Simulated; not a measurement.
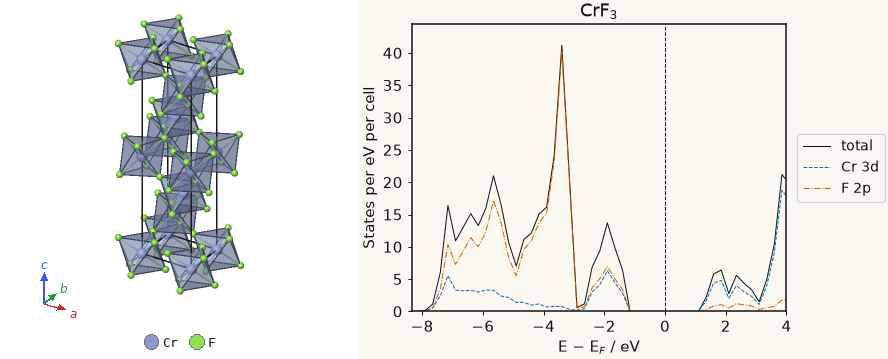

Density of states, beside the structure. Energies are counted from the Fermi level. The partial curves are projected on Löwdin-orthogonalised atomic shells.

System: CrF3, space group R-3c, 16 atoms in the cell, a database entry, rescaled.

```cif
data_structure
_symmetry_space_group_name_H-M 'R-3c:H'
_symmetry_Int_Tables_number 167
_cell_length_a 5.0092
_cell_length_b 5.0092
_cell_length_c 13.2748
_cell_angle_alpha 90.000
_cell_angle_beta 90.000
_cell_angle_gamma 120.000
_cell_volume 288.47
loop_
_atom_site_label
_atom_site_type_symbol
_atom_site_symmetry_multiplicity
_atom_site_Wyckoff_symbol
_atom_site_fract_x
_atom_site_fract_y
_atom_site_fract_z
_atom_site_occupancy
Cr1 Cr 6 b 0.00000 0.00000 0.00000 1
F1 F 18 e 0.61530 0.00000 0.25000 1
```

Computed with an electronic-structure code: DFT with PBE, PAW plane waves, Ueff = 5.22 eV on Cr d, spin-polarised, 3×5×4 k mesh, 420 eV cutoff.

Where is the tallest peak in the window, and which states make it?

Answer. The tallest peak in the window is at −3.4 eV; by projected weight it is F 2p almost alone.

The atoms aren't at rest in this cell (largest force 0.4 eV/Å), so the relaxed material can differ. The cell is at 9 GPa in this functional.

Cost: the run behind this (16 atoms in its input) took 2.2 min (wall time) on 2 threads (processor not recorded). The program was a development build.
